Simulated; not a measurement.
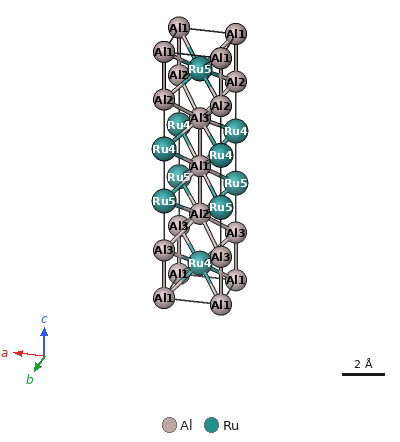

**Figure 1.** The input geometry (ball-and-stick view of the cell 2 times as large as that of the calculation, set on its symmetry axes, seen at an oblique angle; atoms are numbered from 1 in the order of the input).

# Single-point calculation, with input and output: Al₃Ru₂

Al₃Ru₂ (I4/mmm, 5 atoms in the cell), computed with DFT, PBEsol, plane waves, PAW, no spin polarisation.

The structure derives from a Materials Project entry. Some settings of this run were made unusual or wrong on purpose. Figures and captions count atoms from 1; the log counts them from 0 in places.

The input:
```yaml
crystal:
  lattice:
    - [-1.4137468884, 1.4137468884, 6.5557657409]
    - [1.4137468884, -1.4137468884, 6.5557657409]
    - [1.4137468884, 1.4137468884, -6.5557657409]
  atoms:
    - { symbol: Al, position: [0.0, 0.0, 0.0] }
    - { symbol: Al, position: [0.806256781, 0.806256781, 0.0] }
    - { symbol: Al, position: [0.193743219, 0.193743219, 0.0] }
    - { symbol: Ru, position: [0.6056584134, 0.6056584134, 0.0] }
    - { symbol: Ru, position: [0.3943415866, 0.3943415866, 0.0] }
basis:
  ecutwfc: 420
kpoints:
  mp_grid: { grid: [22, 22, 22] }
hamiltonian:
  xc: pbesol
scf:
  occupations: { method: gaussian, width: 0.15 }
  convergence: { dr2_threshold: 1.0e-16 }
  max_iter: 60
output:
  forces: true
  eigenvalues: true
  stress: true
```

Machine: 2 threads of Arm Neoverse V2, 24 GiB of memory available, shared host.

Launched with:
```bash
dft run input.yaml --threads 2 --pin off --max-ram 5120MiB --backend cpu --events-out ev --progress --plain --runs-dir out
```

What the program printed:
```
basis.fft_grid_basis auto: the FFT boxes are laid along the combinations [[1, 0, 1], [0, 1, 1], [0, 0, 1]] of the cell's own vectors, 2.827, 2.827 and 6.854 Å long. The dense box has 20×20×48 points. Along the cell's own vectors, as sized, it would have 48×48×48, 5.76 times as many. Of the 16 symmetry operations that the crystal satisfies within crystal.symmetry.tolerance (time reversal apart; of a slab, those that keep its plane) the dense box along the cell's own vectors carries 16, and the one as laid loses 12 of those. basis.fft_grid_basis: typed keeps the cell's own vectors: state it where this run's energies or levels are differenced outside the engine with another run's, or held beside a run that keeps those vectors.
Engine: dft, aarch64-unknown-linux-gnu
Pseudopotentials: kind: paw
Pseudopotential: Al, paw, valence charge 3, recommended cutoff 420 eV (normal), Al.paw
Pseudopotential: Ru, paw, valence charge 16, recommended cutoff 420 eV (normal), Ru.paw
Functional definition: PBEsol
  exchange = pbesol_x
  correlation = pbesol_c
Crystal: 5 atoms, lattice volume = 52.412 Å³
Basis set: ecut = 420 eV, 1025 PW (Γ), FFT grids on a1+a3, a2+a3, a3, exchange–correlation on 40×40×96 points (8 copies of the dense FFT grid, shifted against one another)
Bands: 26, of which v1, the nominal top of the filled ones, is band 21 counted from 1 (20 counted from 0)
Symmetry: 16 space group operations
Space group: I4/mmm (ITA 139), of the structure as read, at distance tolerance 3.7e-5 Å
k-points: 834 of 10648
Non-local potential: Al, projectors of the file, l = 0: 2, l = 1: 2, l = 2: 1
Non-local potential: Ru, projectors of the file, l = 0: 3, l = 1: 2, l = 2: 2, l = 3: 1
PAW form: soft (Blöchl's): semilocal exchange-correlation on the pseudo side does not see the compensation charge
PAW frozen core: Al, regenerated for the run's functional, and the local potential with it (the file was generated under x = pbe(κ = 0.804, μ = 0.2195149727645171), c = pbe(β = 0.06672455060314922))
PAW frozen core: Ru, regenerated for the run's functional, and the local potential with it (the file was generated under x = pbe(κ = 0.804, μ = 0.2195149727645171), c = pbe(β = 0.06672455060314922))
PAW one-centre angular grid: Al, 110 points (default); XC on 64 Gauss nodes
PAW one-centre angular grid: Ru, 590 points (default); XC on 64 Gauss nodes
Initial density: superposition of atomic densities (neutral atoms: chi_scale 0, normalization atom), corrected by the library's trained network
Initial wavefunctions: pseudopotential atomic-orbital guess
Functional: x = pbesol(κ = 0.804, μ = 0.12345679012345678), c = pbesol(β = 0.046)
SCF iter   1: F=—  HF=-13206.898500 eV  |F-HF|=—  |Δ(HF+E_count)|=         —  Δρ=7.58e-3  dr2=1.10e-1  ethr=1.77e-3  ⟨swp⟩=6.8  Hψ=108348  notcnv=0  defer=1
preconditioner: auto → Kerker (q_TF=auto, 2.619 Å⁻¹)  [metal: Δε(μ)=0.002 eV  Ē_g=8.467 eV  σ=0.150 eV  W_gap=0.01  n_scr=12 (ndim 8)  ℏωp=25.6 eV  f_vac=0.000  D(μ)=1.06/eV (n_scr^D=2)]
SCF iter   2: F=—  HF=-13206.881350 eV  |F-HF|=—  |Δ(HF+E_count)|=   1.72e-2  Δρ=3.64e-3  dr2=3.37e-2  ethr=2.69e-4  ⟨swp⟩=1.0  Hψ=28360  notcnv=0  defer=3
SCF iter   3: F=—  HF=-13206.876754 eV  |F-HF|=—  |Δ(HF+E_count)|=   4.60e-3  Δρ=1.04e-3  dr2=2.12e-3  ethr=8.22e-5  ⟨swp⟩=2.4  Hψ=30231  notcnv=0  defer=3
SCF iter   4: F=—  HF=-13206.876430 eV  |F-HF|=—  |Δ(HF+E_count)|=   3.24e-4  Δρ=3.53e-4  dr2=8.32e-5  ethr=5.17e-6  ⟨swp⟩=2.3  Hψ=31431  notcnv=0  defer=4
SCF iter   5: F=—  HF=-13206.876447 eV  |F-HF|=—  |Δ(HF+E_count)|=   1.71e-5  Δρ=1.13e-4  dr2=1.12e-5  ethr=2.03e-7  ⟨swp⟩=2.1  Hψ=36113  notcnv=0  defer=4
SCF iter   6: F=—  HF=-13206.876445 eV  |F-HF|=—  |Δ(HF+E_count)|=   1.84e-6  Δρ=3.86e-5  dr2=1.12e-6  ethr=2.72e-8  ⟨swp⟩=2.0  Hψ=29883  notcnv=0  defer=4
SCF iter   7: F=—  HF=-13206.876444 eV  |F-HF|=—  |Δ(HF+E_count)|=   6.30e-7  Δρ=5.77e-6  dr2=1.52e-8  ethr=2.72e-9  ⟨swp⟩=2.4  Hψ=31742  notcnv=0  defer=4
SCF iter   8: F=—  HF=-13206.876444 eV  |F-HF|=—  |Δ(HF+E_count)|=   8.22e-9  Δρ=1.24e-6  dr2=7.29e-10  ethr=3.70e-11  ⟨swp⟩=2.0  Hψ=36321  notcnv=0  defer=4
SCF iter   9: F=—  HF=-13206.876444 eV  |F-HF|=—  |Δ(HF+E_count)|=  2.73e-10  Δρ=2.87e-7  dr2=5.79e-11  ethr=1.78e-12  ⟨swp⟩=2.1  Hψ=31940  notcnv=0  defer=4
SCF iter  10: F=—  HF=-13206.876444 eV  |F-HF|=—  |Δ(HF+E_count)|=  1.09e-11  Δρ=4.28e-8  dr2=9.79e-13  ethr=1.41e-13 (applied; sched 1.00e-12)  ⟨swp⟩=2.4  Hψ=31549  notcnv=0  defer=552
SCF iter  11: F=—  HF=-13206.876444 eV  |F-HF|=—  |Δ(HF+E_count)|=  3.64e-12  Δρ=4.59e-9  dr2=1.80e-14  ethr=2.39e-15 (applied; sched 1.00e-12)  ⟨swp⟩=2.1  Hψ=30597  notcnv=0  defer=883
SCF iter  12: F=—  HF=-13206.876444 eV  |F-HF|=—  |Δ(HF+E_count)|=  1.82e-12  Δρ=1.12e-9  dr2=7.04e-16  ethr=4.38e-17 (applied; sched 1.00e-12)  ⟨swp⟩=2.1  Hψ=37021  notcnv=0  defer=883
SCF iter  13: F=-13206.876444 eV  HF=-13206.876444 eV  |F-HF|=0.00e0  |Δ(HF+E_count)|=  1.82e-12  Δρ=1.65e-10  dr2=8.88e-18  ethr=1.00e-12  ⟨swp⟩=7.3  Hψ=67093  notcnv=0
SCF 1 converged in 13 iterations: F = -13206.876444 eV  dr2 = 8.88e-18
  greatest PAW one-centre occupation: 0.999 electrons in one spin orbital (limit 2), on the Ru atom at site 4 (counted from 0), in its partial waves of l = 0
```

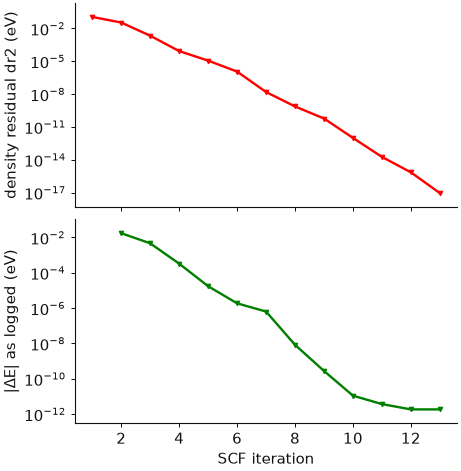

**Figure 2.** Convergence of the self-consistent field: density residual dr2 and size of the energy change against the SCF iteration. The residual falls at every step.

```
SCF converged after 13 iterations
Free energy (F): -13206.876444 eV
Harris-Foulkes:  -13206.876444 eV  (|F-HF|=0.00e0)
Internal energy: -13206.864633 eV  (E = F + TS)
E sigma→0 (E₀):  -13206.870538 eV
Entropy (-TS):   -0.011812 eV (-2.362 meV/atom)
Fermi energy:    19.842565 eV
--- Per-component energies (eV) ---
  E_band       = -83.513983
  E_kinetic    = 1151.686128
  E_local      = -3629.083100  (includes V_loc(G=0)·N_el)
  E_nonlocal   = 731.470532
  E_hartree    = 1358.570936
  E_xc         = -516.961673
  E_vxc        = -590.389787  (∫ρ·V_xc dr)
  E_paw        = -8170.498176  (= ΣΔE_a)
  E_vpaw       = -464.339258  (= ΣTr[D̂ρ^β])
  E_aug_tail   = -0.000370  (compensation charges beyond the density's cutoff)
  E_ewald      = -4132.612920
  E_core_change = 0.564009  (= ΣΔE_core)
  E_smearing   = -0.011812  (= −TS)
  E_closure    = 0.000000  (closes the sum)
  Σ components = -13206.876444   (vs F -13206.876444, Δ=0.00e0)
--- Forces (eV/Å), atoms counted from 1 ---
  atom   1  Al    -0.00000000     0.00000000     0.00000000
  atom   2  Al     0.00000000    -0.00000000    -1.58353758
  atom   3  Al     0.00000000     0.00000000     1.58353758
  atom   4  Ru     0.00000000     0.00000000    -0.62685371
  atom   5  Ru     0.00000000     0.00000000     0.62685371
  max |Σ_I F_I| component: 5.55e-16 eV/Å
--- Stress (GPa, compression-positive) ---
       84.618559       0.000000       0.000000
        0.000000      84.618559       0.000000
       -0.000000      -0.000000      83.040378
  P = ⅓ Tr σ = 84.0925 GPa (840.925 kbar)
--- Band table (eV; the first three rows and the last of 834) ---
  k-point 0: bands = ["-52.1864", "-52.1638", "-22.4698", "-22.2223", "-22.2141", "-22.2141", "-22.1932", "-22.1932", "7.7890", "11.2721", "11.3390", "14.7128", "14.7488", "15.0871", "17.7590", "17.8396", "17.8396", "18.6304", "18.6304", "19.4657", "19.6849", "24.3281", "25.9008", "25.9424", "26.5211", "26.5211"]
  k-point 1: bands = ["-52.1849", "-52.1624", "-22.4675", "-22.2224", "-22.2214", "-22.2209", "-22.2009", "-22.2004", "7.8759", "11.3164", "11.4392", "14.7608", "14.7776", "15.1282", "17.7275", "17.7406", "17.8774", "18.5349", "18.5947", "19.3254", "19.5534", "24.4223", "25.3086", "25.9333", "26.3838", "26.9283"]
  k-point 2: bands = ["-52.1808", "-52.1584", "-22.4611", "-22.2462", "-22.2427", "-22.2245", "-22.2213", "-22.2152", "8.1331", "11.4454", "11.7329", "14.8660", "14.9023", "15.2445", "17.4690", "17.6360", "17.9864", "18.2790", "18.5019", "18.9240", "19.1750", "24.5967", "24.6407", "26.0098", "26.1450", "26.5928"]
  k-point 833: bands = ["-52.1861", "-52.1640", "-22.4632", "-22.2292", "-22.2143", "-22.2143", "-22.1931", "-22.1931", "8.4025", "9.2913", "13.0585", "14.5807", "14.6495", "15.2525", "17.5175", "17.5691", "17.5691", "19.0692", "19.0692", "19.4921", "19.6568", "23.2206", "25.1305", "25.1359", "25.1359", "28.4221"]
```

Outcome:

| quantity | value |
| --- | --- |
| outcome | converged |
| space group (tolerance 0.01 Å) | I4/mmm (139) |
| electrons treated | 41 |
| free energy | −13206.8764 eV |
| Fermi energy | 19.843 eV |
| gap on the k-point mesh | none (metallic) |
| pressure | 84.09 GPa |
| largest force (length of the vector) | 1.584 eV/Å |
| wall time | 42 s (CPU time 83 s) |
| peak memory | 0.98 GiB |

Remarks:

This input holds a deliberate fault: an extremely tight threshold (`scf.convergence.dr2_threshold`). The threshold was met all the same, at the cost of more iterations.
